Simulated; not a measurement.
**Energy of YN along a strain of the cell**

System: YN (Fm-3m, 2 atoms in the cell).
Method: DFT, r2SCAN, PAW with the program's default frozen-core files, scalar-relativistic; levels at fixed fractional wave vectors of a strained or displaced cell, no spin polarisation.

The 5 runs differ only in the geometry, by a strain of the cell at fixed fractional positions. Against run 3, the strain is εxx = η, εyy = η and εzz = −0.52 η. The structure derives from an entry of the Crystallography Open Database.

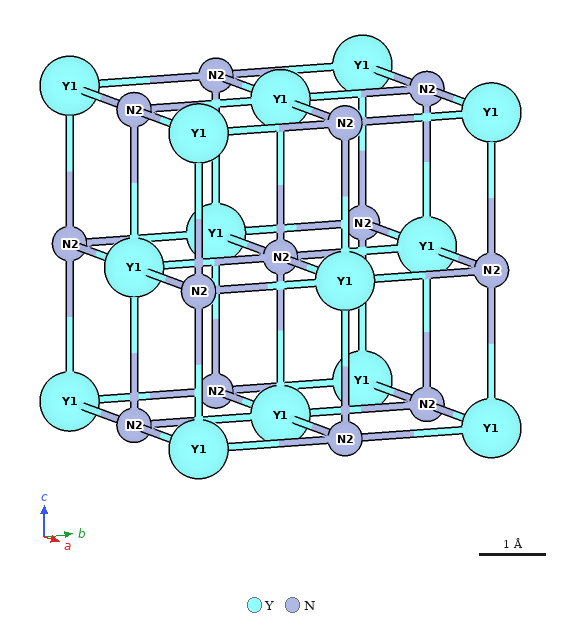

Figure 1. The structure of run 3 (ball-and-stick view of the cell 4 times as large as that of the calculation, set on its symmetry axes, seen slightly off an axis; atoms are numbered from 1 in the order of the input).

### Input of run 3
```yaml
crystal:
  lattice:
    - [2.44800774034, 2.44800774034, 0.0]
    - [-2.44800774034, 2.44800774034, 0.0]
    - [0.0, 2.44800774034, 2.44800774034]
  atoms:
    - { symbol: "Y", position: [0.0, 0.0, 0.0] }
    - { symbol: "N", position: [0.5, 0.5, 0.0] }
kpoints:
  mp_grid: { grid: [8, 8, 8] }
scf:
  occupations: { method: fixed }
  convergence: { dr2_threshold: 1.0e-10 }
hamiltonian:
  xc: r2scan
  pseudopotentials: { kind: paw }
output:
  forces: true
  stress: true
  eigenstates:
    kpoints:
      - [0.0, 0.0, 0.0]
      - [-0.5, 0.5, 0.0]
      - [-0.5, -0.5, -0.5]
      - [0.0, 0.0, -0.5]
      - [0.0, -0.5, -0.5]
      - [0.0, 0.5, 0.0]
      - [-0.5, 0.0, 0.0]
      - [-0.5, 0.0, -0.5]
  eigenvalues: true
```

Command:
```bash
dft run input.yaml --threads 1 --pin off --max-ram 3072MiB --backend cpu --events-out ev --progress --plain --runs-dir out
```

Run 2 differs from it as follows:
```diff
-    - [2.44800774034, 2.44800774034, 0.0]
-    - [-2.44800774034, 2.44800774034, 0.0]
-    - [0.0, 2.44800774034, 2.44800774034]
+    - [2.43576770164, 2.43576770164, 0.0]
+    - [-2.43576770164, 2.43576770164, 0.0]
+    - [0.0, 2.43576770164, 2.45436823667]
```

### Results, with one run withheld

| run | strain parameter η (%) | free energy per atom, from the lowest run given (meV) | pressure (GPa) | gap on the mesh (eV) |
| --- | --- | --- | --- | --- |
| 1 | −1.0016 | 3.60 | 2.68 | 0.52 |
| 2 | −0.5000 | ? | ? | ? |
| 3 | 0.0000 | 0.00 | −0.01 | 0.58 |
| 4 | 0.4995 | 0.86 | −1.22 | 0.56 |
| 5 | 0.9973 | 3.34 | −2.36 | 0.53 |

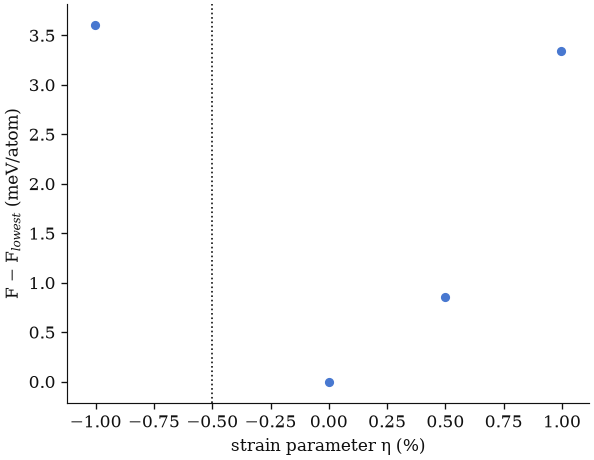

Figure 2. Free energy per atom of the runs given; the dotted line marks run 2.

What should run 2 give?

A quadratic polynomial in the coordinate, fitted to the 4 runs given, misses them by at most 0.03 meV per atom. With x = η − 0.1238, it reads F = 0.061773 + 0.74769 x + 3.4551 x² (meV per atom). At run 2 it gives 0.94 meV per atom, and the run itself gives 0.89. The fit has its minimum at η = 0.0156 %. The gap on the mesh lies between 0.52 eV (run 1) and 0.58 eV (run 3); run 2 has 0.55 eV. These are gaps of this functional on this mesh, which can miss the band edges; they aren't the measured gap.

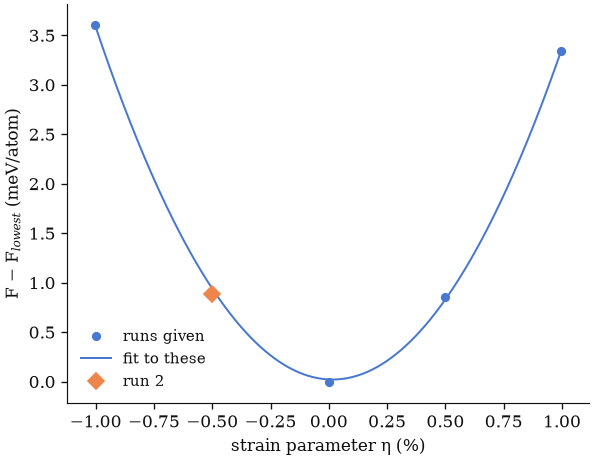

Figure 3. The fit and the withheld run.

### Output, shortened to warnings, some set-up lines, iterations and results (run 2)
```
Basis set: ecut = 500 eV, 725 PW (Γ), exchange–correlation on 108×108×108 points (64 copies of the dense FFT grid, shifted against one another)
Symmetry: 16 space group operations
k-points: 59 of 512
Initial density: superposition of atomic densities (neutral atoms: chi_scale 0, normalization atom), corrected by the library's trained network
[...]
SCF iter   1: F=—  HF=-4248.419889 eV  |F-HF|=—  |Δ(HF+E_count)|=         —  Δρ=1.14e-2  dr2=5.47e-2  dr2_τ=9.13e-2  ethr=1.77e-3  ⟨swp⟩=4.0  Hψ=3470  notcnv=0  defer=79
SCF iter   2: F=—  HF=-4248.478397 eV  |F-HF|=—  |Δ(HF+E_count)|=   5.85e-2  Δρ=1.00e-2  dr2=2.11e-2  dr2_τ=5.35e-3  ethr=3.42e-4  ⟨swp⟩=2.0  Hψ=1559  notcnv=0  defer=93
SCF iter   3: F=—  HF=-4248.474239 eV  |F-HF|=—  |Δ(HF+E_count)|=   4.16e-3  Δρ=3.33e-3  dr2=2.15e-3  dr2_τ=1.42e-4  ethr=1.32e-4  ⟨swp⟩=2.0  Hψ=1019  notcnv=0  defer=107
SCF iter   4: F=—  HF=-4248.474098 eV  |F-HF|=—  |Δ(HF+E_count)|=   1.41e-4  Δρ=1.13e-3  dr2=4.10e-4  dr2_τ=4.13e-5  ethr=1.35e-5  ⟨swp⟩=2.0  Hψ=1013  notcnv=0  defer=116
SCF iter   5: F=—  HF=-4248.474026 eV  |F-HF|=—  |Δ(HF+E_count)|=   7.24e-5  Δρ=4.03e-4  dr2=5.86e-5  dr2_τ=1.18e-6  ethr=2.56e-6  ⟨swp⟩=2.0  Hψ=792  notcnv=0  defer=13
SCF iter   6: F=—  HF=-4248.474013 eV  |F-HF|=—  |Δ(HF+E_count)|=   1.27e-5  Δρ=1.99e-5  dr2=1.17e-7  dr2_τ=1.85e-8  ethr=3.67e-7  ⟨swp⟩=2.0  Hψ=876  notcnv=0
SCF iter   7: F=—  HF=-4248.474013 eV  |F-HF|=—  |Δ(HF+E_count)|=   7.33e-8  Δρ=4.38e-6  dr2=7.13e-9  dr2_τ=7.51e-10  ethr=7.30e-10  ⟨swp⟩=2.0  Hψ=948  notcnv=0
SCF iter   8: F=—  HF=-4248.474013 eV  |F-HF|=—  |Δ(HF+E_count)|=  4.51e-10  Δρ=1.03e-6  dr2=4.16e-10  dr2_τ=4.67e-12  ethr=4.45e-11  ⟨swp⟩=2.2  Hψ=877  notcnv=0
SCF iter   9: F=-4248.474013 eV  HF=-4248.474013 eV  |F-HF|=1.82e-12  |Δ(HF+E_count)|=  5.46e-11  Δρ=4.89e-8  dr2=6.00e-13  dr2_τ=2.01e-13  ethr=1.00e-12  ⟨swp⟩=5.2  Hψ=3001  …
SCF 1 converged in 9 iterations: F = -4248.474013 eV  dr2 = 6.00e-13
NSCF: frozen V_eff on 8 k-points
SCF converged after 9 iterations
Free energy (F): -4248.474013 eV
Harris-Foulkes:  -4248.474013 eV  (|F-HF|=1.82e-12)
Internal energy: -4248.474013 eV  (E = F + TS)
E sigma→0 (E₀):  -4248.474013 eV
Fermi energy:    11.895040 eV
--- Per-component energies (eV) ---
  E_band       = -60.074046
  E_kinetic    = 438.036091
  E_local      = -602.476042  (includes V_loc(G=0)·N_el)
  E_nonlocal   = 93.968621
  E_hartree    = 186.040793
  E_xc         = -230.386189
  E_vxc        = -310.221700  (∫ρ·V_xc dr)
  E_paw        = -2969.968936  (= ΣΔE_a)
  E_vpaw       = -68.480167  (= ΣTr[D̂ρ^β])
  E_aug_tail   = 0.000018  (compensation charges beyond the density's cutoff)
  E_vtau       = 17.017555  (kinetic-family band-sum trace: ∫τ·v_τ [+ j·A + Jᵃ·Aᵃ] dr)
  E_ewald      = -1163.504851
  E_core_change = -0.183518  (= ΣΔE_core)
  E_smearing   = -0.000000  (= −TS)
  E_closure    = -0.000000  (closes the sum)
  Σ components = -4248.474013   (vs F -4248.474013, Δ=0.00e0)
--- Forces (eV/Å), atoms counted from 1 ---
  atom   1  Y      0.00000000    -0.00000000     0.00000000
  atom   2  N      0.00000000     0.00000000     0.00000000
  max |Σ_I F_I| component: 1.38e-30 eV/Å
--- Stress (GPa, compression-positive) ---
        1.944881      -0.000000       0.000000
        0.000000       1.944881       0.000000
        0.000000       0.000000      -0.000422
  P = ⅓ Tr σ = 1.2964 GPa (12.964 kbar)
```

Cost: 5 timed runs behind this (inputs of 2 atoms) needed 1.4 to 2.3 s of wall time each (median 2.2 s), on one thread of Intel Xeon 6975P-C (Granite Rapids). The hosts were shared, and the program was a development build.
